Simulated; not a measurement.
# Te2Pd (P-3m1): all-electron equation of state from a Python script

Where is the equilibrium volume of Te2Pd (P-3m1) with all electrons, and how stiff is it? A script is to give an all-electron equation of state; the system is Te2Pd (P-3m1).

The COD entry's cell or inner coordinates are ideal or old and differ from later refinements, so a difference from it is no clean test against experiment.

Computed with an electronic-structure code, driven from Python. Level of theory: DFT LDA, all-electron LAPW.

### 1 The structure

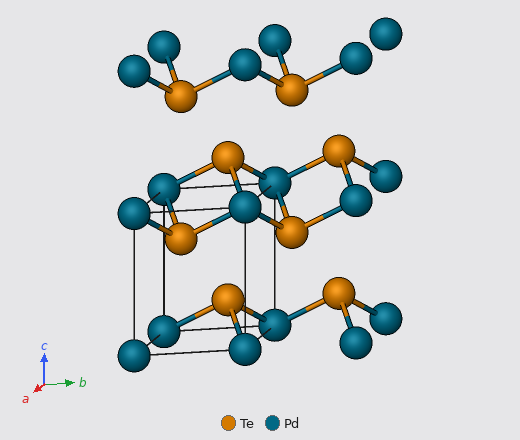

The starting structure, viewed slightly off an axis; tellurium orange, palladium blue. 1×2×2 cells are drawn. Atoms on cell faces are repeated.

The script holds or builds the structure itself.

### 2 The code

Input file eos_lapw_te2pd.py:

```python
"""All-electron equation of state of Te2Pd."""

import warnings

import dft as az
from ase.eos import EquationOfState
from ase.units import GPa
import numpy as np

VECTORS = np.array([
    [4.0365, 0.0, 0.0],
    [-2.01825, 3.49571, 0.0],
    [0.0, 0.0, 5.1262],
])
SITES = [
    ("Te", (1 / 3, 2 / 3, 0.25)),
    ("Te", (2 / 3, 1 / 3, 0.75)),
    ("Pd", (0.0, 0.0, 0.0)),
]


def crystal_on(cell):
    crystal = az.Crystal(lattice=az.Lattice.of(cell))
    for symbol, position in SITES:
        crystal = crystal.atom(symbol, position)
    return crystal

warnings.simplefilter("ignore", az.DeckWarning)

volumes, energies = [], []
for scale in np.linspace(0.94, 1.06, 5):
    cell = VECTORS * scale ** (1 / 3)
    model = (
        crystal_on(cell).calculation()
        .functional("lda")
        .occupations(az.OccupationsMethod.COLD, width=0.1)
        .scf(tolerance=1e-08)
        .kpoints(10, 10, 7)
        .pseudopotentials("all_electron", lapw=True)
    )
    report = model.run(threads=1, backend="cpu").report
    volumes.append(abs(np.linalg.det(cell)) / len(SITES))
    energies.append(report["free_energy_ev"] / len(SITES))
    print(f"{scale:.3f} {volumes[-1]:9.4f} A^3/atom {energies[-1]:16.5f} eV/atom  (estimated basis error {1000 * report['lapw_basis_errors']['total_ev_per_atom']:.2f} meV/atom)")
v0, e0, bulk = EquationOfState(volumes, energies, eos="birchmurnaghan").fit()
print(f"V0 = {v0:.4f} A^3/atom, B0 = {bulk / GPa:.1f} GPa")
```

### 3 What the engine is handed

The engine receives this input (first run):

```yaml
crystal:
  lattice:
    - [3.9540993278303644, 0.0, 0.0]
    - [-1.9770496639151822, 3.4243489560980755, 0.0]
    - [0.0, 0.0, 5.021554310497711]
  atoms:
    - { symbol: Te, position: [0.3333333333333333, 0.6666666666666666, 0.25] }
    - { symbol: Te, position: [0.6666666666666666, 0.3333333333333333, 0.75] }
    - { symbol: Pd, position: [0.0, 0.0, 0.0] }
kpoints:
  mp_grid:
    grid: [10, 10, 7]
hamiltonian:
  xc: lda
  pseudopotentials:
    kind: all_electron
    lapw: {}
scf:
  convergence:
    dr2_threshold: 1.0e-08
  occupations:
    method: cold
    width: 0.1
```

### 4 Launch

Command:

```console
python eos_lapw_te2pd.py
```

The program printed:

```text
0.940   22.6643 A^3/atom    -168881.03072 eV/atom  (estimated basis error 0.10 meV/atom)
0.970   23.3876 A^3/atom    -168881.05581 eV/atom  (estimated basis error 0.10 meV/atom)
1.000   24.1110 A^3/atom    -168881.06461 eV/atom  (estimated basis error 0.10 meV/atom)
1.030   24.8343 A^3/atom    -168881.05977 eV/atom  (estimated basis error 0.10 meV/atom)
1.060   25.5576 A^3/atom    -168881.04353 eV/atom  (estimated basis error 0.10 meV/atom)
V0 = 24.1969 A^3/atom, B0 = 98.7 GPa
```

It took 7.4 min on 1 thread of Arm Neoverse V1, shared host; peak memory 0.96 GiB.

### 5 What changed from run to run

The engine's inputs for some of the other runs:

Run 3, against run 1:

```diff
@@ -3,3 +3,3 @@
-    - [3.9540993278303644, 0.0, 0.0]
-    - [-1.9770496639151822, 3.4243489560980755, 0.0]
-    - [0.0, 0.0, 5.021554310497711]
+    - [4.0365, 0.0, 0.0]
+    - [-2.01825, 3.49571, 0.0]
+    - [0.0, 0.0, 5.1262]
```

Run 4, against run 1:

```diff
@@ -3,3 +3,3 @@
-    - [3.9540993278303644, 0.0, 0.0]
-    - [-1.9770496639151822, 3.4243489560980755, 0.0]
-    - [0.0, 0.0, 5.021554310497711]
+    - [4.076467945842667, 0.0, 0.0]
+    - [-2.0382339729213337, 3.5303232411647887, 0.0]
+    - [0.0, 0.0, 5.176957756466909]
```

Run 5, against run 1:

```diff
@@ -3,3 +3,3 @@
-    - [3.9540993278303644, 0.0, 0.0]
-    - [-1.9770496639151822, 3.4243489560980755, 0.0]
-    - [0.0, 0.0, 5.021554310497711]
+    - [4.115667157707276, 0.0, 0.0]
+    - [-2.057833578853638, 3.5642707394695656, 0.0]
+    - [0.0, 0.0, 5.226739250300765]
```

### 6 The runs side by side

From the records of these 5 runs:

| run | volume (Å³/atom) | energy from run 3 (meV/atom) | SCF cycles | CPU time (s) |
| --- | --- | --- | --- | --- |
| 1 | 22.664 | 33.89 | 10 | 86 |
| 2 | 23.388 | 8.80 | 10 | 90 |
| 3 | 24.111 | 0.00 | 10 | 90 |
| 4 | 24.834 | 4.84 | 10 | 89 |
| 5 | 25.558 | 21.08 | 10 | 88 |

Energies are free energies F = E - TS of the smeared occupations. 

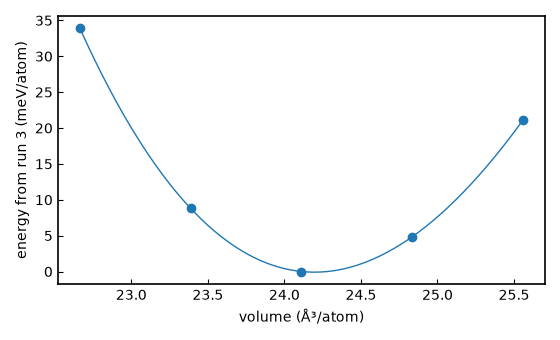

Energy against volume; the line is a third-order Birch-Murnaghan fit.

### 7 Summary of results

| quantity | value |
| --- | --- |
| runs compared | 5 |
| range of energy | 33.89 meV/atom |
| lowest point, volume (Å³/atom) | 24.111 |
| equilibrium volume (fit) | 24.20 Å³/atom |
| bulk modulus (fit) | 99 GPa |

**Reading.** A third-order Birch-Murnaghan fit through the 5 points has its minimum at 24.20 Å³ an atom, 0.4 % above the typed cell, with a bulk modulus of 99 GPa and dB/dP = 5.0. From that minimum the energy rises by 34.0 meV an atom on the compressed side and 21.2 meV on the expanded side. All-electron totals depend on functional, relativistic treatment and basis; only differences at equal settings carry meaning. Shape and fractional positions are held along the curve, so the bulk modulus is an upper value where they are free to relax, by a factor of two or more in layered or hydrogen-bonded cells. Of the deposited cell: the entry's cell lengths or inner coordinates differ somewhat from later room-temperature determinations.
